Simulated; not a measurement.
A series of calculations on VO$_{2}$

## 1. Relaxation

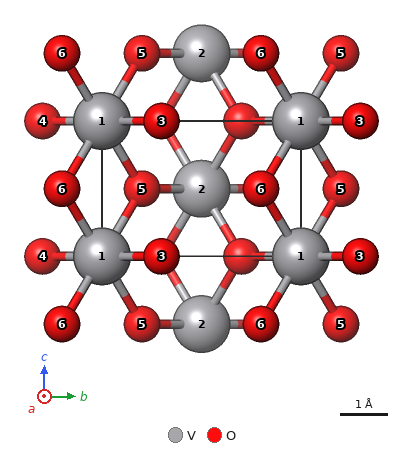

This is the input geometry for a relaxation of crystalline VO₂ (set up in P4_2/mnm). A ball-and-stick model of the cell of the calculation, seen along the a axis.

Case: relaxed at 50 GPa.

The calculation used DFT PBE+U, scalar-relativistic, plane waves, PAW.

Input file:
```yaml
crystal:
  lattice:
    - [4.2421459684, 0.0, 0.0]
    - [0.0, 4.2421459684, 0.0]
    - [0.0, 0.0, 2.8862784094]
  atoms:
    - { symbol: V, position: [0.0, 0.0, 0.0], spin: -0.89 }
    - { symbol: V, position: [0.5, 0.5, 0.5], spin: -0.89 }
    - { symbol: O, position: [0.2989086101, 0.2989086101, 0.0] }
    - { symbol: O, position: [0.7010913899, 0.7010913899, 0.0] }
    - { symbol: O, position: [0.7989086101, 0.2010913899, 0.5] }
    - { symbol: O, position: [0.2010913899, 0.7989086101, 0.5] }
basis:
  ecutwfc: 420
kpoints:
  mp_grid: { grid: [6, 6, 10] }
hamiltonian:
  xc: pbe
  hubbard: { sites: [{ species: V, l: d, u_eff: 3.25 }] }
scf:
  occupations: { method: gaussian, width: 0.02 }
output:
  forces: true
  stress: true
  eigenvalues: true
  populations: true
magnetization:
  spin_polarized: true
relax:
  adjacent_minimum: "off"
  f_tol: 0.008
  max_steps: 50
  cell: { stress_tol: 0.08, p_target: 50.0 }
```

Run as
```bash
dft run input.yaml --threads 1 --pin off --max-ram 2560MiB --backend cpu --events-out ev --progress --plain --runs-dir out
```

Predict the outcome.

Answer. The atoms keep their places relative to the cell (all moves are under 0.005 Å). The volume changes by +0.4 %, with a = b 4.242 → 4.237 Å (−0.1 %), c 2.886 → 2.905 Å (+0.7 %). Some distances before and after: V1–V1 2.886 → 2.905 Å, V1–O5 1.881 → 1.886 Å. The space group stays P4_2/mnm (No. 136). The energy falls by 11.4 meV per atom in 4 accepted moves (6 points after the start). With the target pressure of 50 GPa, the enthalpy E + pV changes by −0.5 meV per atom. The largest force component goes from 0.0055 to under 0.0001 eV/Å. The pressure goes from 51.95 to 50.01 GPa. The SCF was repeated twice at an unchanged geometry on a basis and grid sized afresh for the cell, which shifted the energy by 0.2 meV per atom at most.

Step by step:

| step | E − E(0), meV/atom | largest force component, eV/Å | pressure, GPa | volume, Å³/atom | note |
| --- | --- | --- | --- | --- | --- |
| 0 | 0.00 | 0.0055 | 51.95 | 8.657 |  |
| 1 | -8.89 | 0.0119 | 50.43 | 8.684 |  |
| 2 | -11.31 | 0.0102 | 49.96 | 8.692 |  |
| 3 | -11.27 | 0.0028 | 49.97 | 8.692 |  |
| 4 | -11.46 | 0.0027 | 50.02 | 8.692 | same geometry, new basis |
| 5 | -11.43 | 0.0001 | 50.01 | 8.692 |  |
| 6 | -11.42 | 0.0001 | 50.01 | 8.692 | same geometry, new basis |

## 2. Relaxation

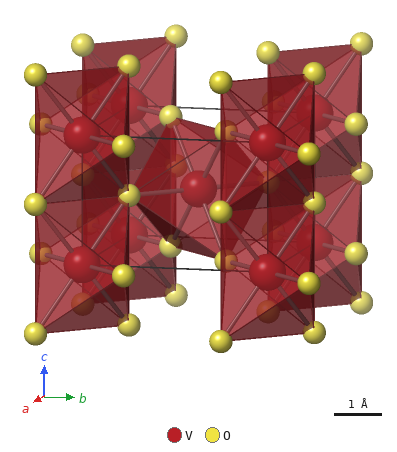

This is the input geometry for a relaxation of crystalline VO2 (set up in P4_2/mnm). A polyhedral model of the cell of the calculation, seen slightly off an axis.

Case: relaxed at 90 GPa.

Computed with an electronic-structure code, DFT PBE+U, scalar-relativistic, plane waves, PAW.

The input:
```yaml
crystal:
  lattice:
    - [4.1253729063, 0.0, 0.0]
    - [0.0, 4.1253729063, 0.0]
    - [0.0, 0.0, 2.8287431518]
  atoms:
    - { symbol: V, position: [0.0, 0.0, 0.0], spin: -0.86 }
    - { symbol: V, position: [0.5, 0.5, 0.5], spin: -0.86 }
    - { symbol: O, position: [0.2993213241, 0.2993213241, 0.0] }
    - { symbol: O, position: [0.7006786759, 0.7006786759, 0.0] }
    - { symbol: O, position: [0.7993213241, 0.2006786759, 0.5] }
    - { symbol: O, position: [0.2006786759, 0.7993213241, 0.5] }
basis:
  ecutwfc: 420
kpoints:
  mp_grid: { grid: [8, 8, 10] }
hamiltonian:
  xc: pbe
  hubbard: { sites: [{ species: V, l: d, u_eff: 3.25 }] }
scf:
  occupations: { method: gaussian, width: 0.02 }
output:
  forces: true
  stress: true
  eigenvalues: true
  populations: true
magnetization:
  spin_polarized: true
relax:
  adjacent_minimum: "off"
  f_tol: 0.008
  max_steps: 50
  cell: { stress_tol: 0.08, p_target: 90.0 }
```

Launched with:
```bash
dft run input.yaml --threads 1 --pin off --max-ram 2560MiB --backend cpu --events-out ev --progress --plain --runs-dir out
```

Where does the relaxation end?

The largest moves relative to the cell, 0.005 Å, are those of O3, O4, O5 and O6. O3 goes along [1 1 0]. V stays in place. The drawn cell changes at constant volume: a = b 4.125 → 4.109 Å (−0.4 %), c 2.829 → 2.851 Å (+0.8 %). Among the contacts that change: V1–V1 2.829 → 2.851 Å. The space group stays P4_2/mnm (No. 136). After 4 accepted moves (6 points after the start) the energy has fallen by 8.3 meV per cell of the calculation. With the target pressure of 90 GPa, the enthalpy E + pV changes by −3.8 meV per cell of the calculation. Largest force component: 0.00088 eV/Å at the start, 0.0032 eV/Å at the end. Pressure: 90.45 GPa at the start and 90.00 GPa at the end. The SCF was repeated twice at an unchanged geometry on a basis and grid sized afresh for the cell, which shifted the energy by 0.2 meV per cell of the calculation at most. Cost: 100 s on 1 thread of Intel(R) Xeon(R) 6975P-C (Granite Rapids) (shared host), peak memory 0.68 GiB.

History of the run:

```csv
step,"E − E(0), meV/atom","largest force component, eV/Å","pressure, GPa","volume, Å³/atom",note
0,0.00,0.0009,90.45,8.024,
1,-1.45,0.0028,90.17,8.026,
2,2.36,0.0017,90.48,8.018,
3,-1.38,0.0045,90.00,8.025,
4,-1.42,0.0044,90.01,8.025,"same geometry, new basis"
5,-1.37,0.0032,90.00,8.025,
6,-1.38,0.0032,90.00,8.025,"same geometry, new basis"
```

## 3. Series

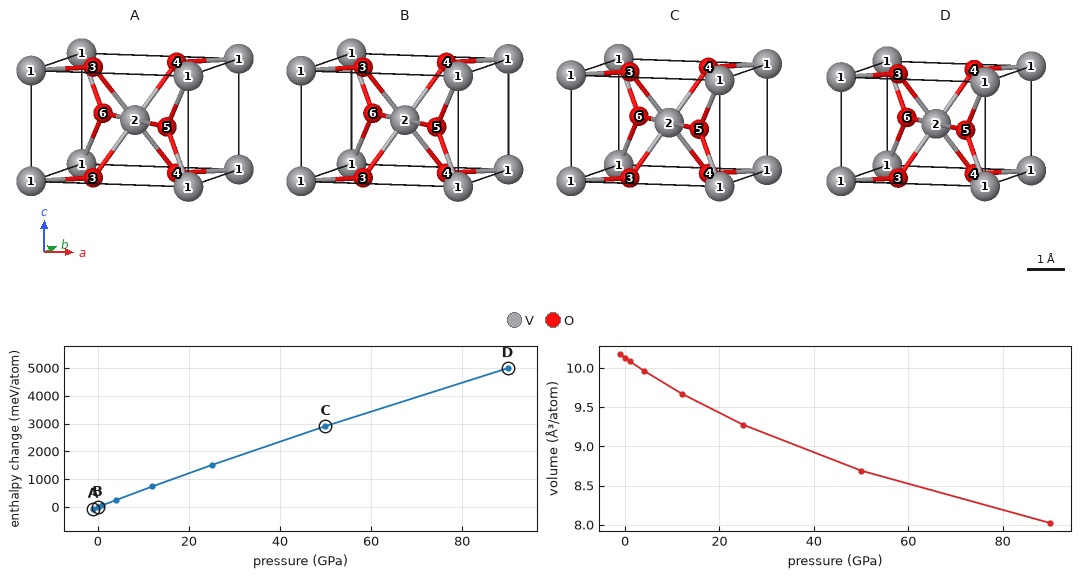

Members of a series of calculations on solid VO₂ (set up in P4_2/mnm), marked on the first curve. Style: ball-and-stick. Shown: the cell of the calculation, slightly off an axis.

Computed with an electronic-structure code, DFT PBE+U, scalar-relativistic, plane waves, PAW. (plane-wave cutoff 420 eV; occupations gaussian; smearing width 0.02 eV; U V 3.25 eV; collinear spin) The k-mesh is chosen for each cell (6×6×10, 8×8×10).

> How does the crystal respond to pressure?

The structure is relaxed at several pressures. A (pressure −1.0 GPa): enthalpy change −63.4 meV/atom, volume 10.18 Å³ per atom. B (pressure 0.0 GPa): enthalpy change 0.0 meV/atom, volume 10.13 Å³ per atom. C (pressure 50.0 GPa): enthalpy change 2909 meV/atom, volume 8.69 Å³ per atom. D (pressure 90.0 GPa): enthalpy change 4990 meV/atom, volume 8.02 Å³ per atom. The rest compares A with D. The volume changes by −21.1 %, with a = b 4.489 → 4.109 Å (−8.5 %), c 3.030 → 2.851 Å (−5.9 %). Among the bonded contacts that change: O–V 1.898 → 1.744 Å, O–V 1.981 → 1.839 Å.
